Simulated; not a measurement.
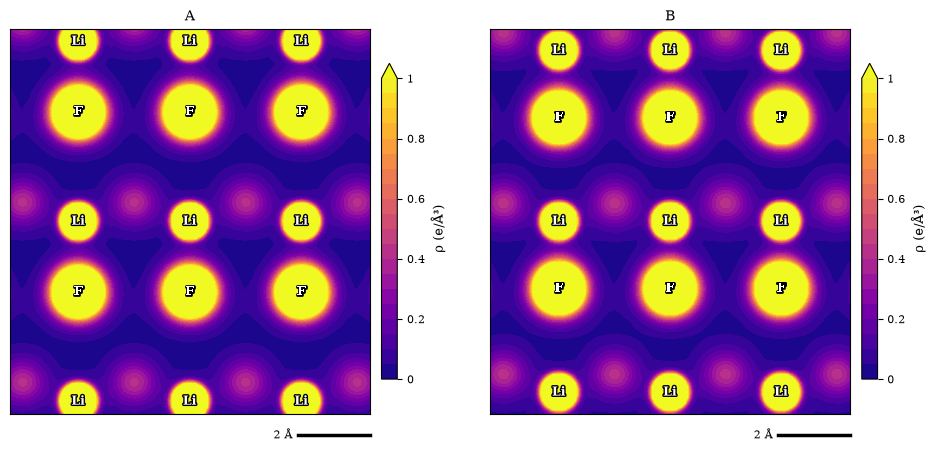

LiF. The valence charge density (pseudo) of two cells that differ in size and shape, on the (010) plane of each (indices in the axes of the calculation cell), at one length scale and on one colour scale: A has 10.4 Å³ an atom and B 9.9.

These are results of DFT LDA, scalar-relativistic, plane waves, PAW, not measurements.

The larger cell:

```cif
data_structure
_symmetry_space_group_name_H-M 'P 1'
_symmetry_Int_Tables_number 1
_cell_length_a 3.1039
_cell_length_b 3.1039
_cell_length_c 5.0085
_cell_angle_alpha 90.000
_cell_angle_beta 90.000
_cell_angle_gamma 120.000
_cell_volume 41.79
loop_
_atom_site_label
_atom_site_type_symbol
_atom_site_fract_x
_atom_site_fract_y
_atom_site_fract_z
_atom_site_occupancy
Li1 Li 0.33333 0.66667 0.38398 1
Li2 Li 0.66667 0.33333 0.88398 1
F1 F 0.33333 0.66667 0.99102 1
F2 F 0.66667 0.33333 0.49102 1
```

The smaller cell: a = 3.093 Å, b = 3.093 Å, c = 4.756 Å, α = 90.00°, β = 90.00°, γ = 120.00°.

> What changes from the larger cell to the smaller?

From the larger cell to the smaller, one Li–F contact goes from 1.97 to 1.87 Å, and the density at its midpoint from 0.3 to 0.41 e/Å³; the pressure goes from −6 to −3.6 GPa; the Kohn–Sham gap goes from 7.2 eV to 7.5 eV.

Cost: two timed runs behind this (LDA single point; inputs of 4 atoms) took 1.1 s of wall time each, on one thread of AMD EPYC 9R45 (Zen 5). Launch command: `dft run input.yaml --threads 1 --pin off --max-ram 2048MiB --backend cpu --events-out ev --progress --plain --runs-dir out`. The hosts were shared, so the times are rough. The program was a development build.
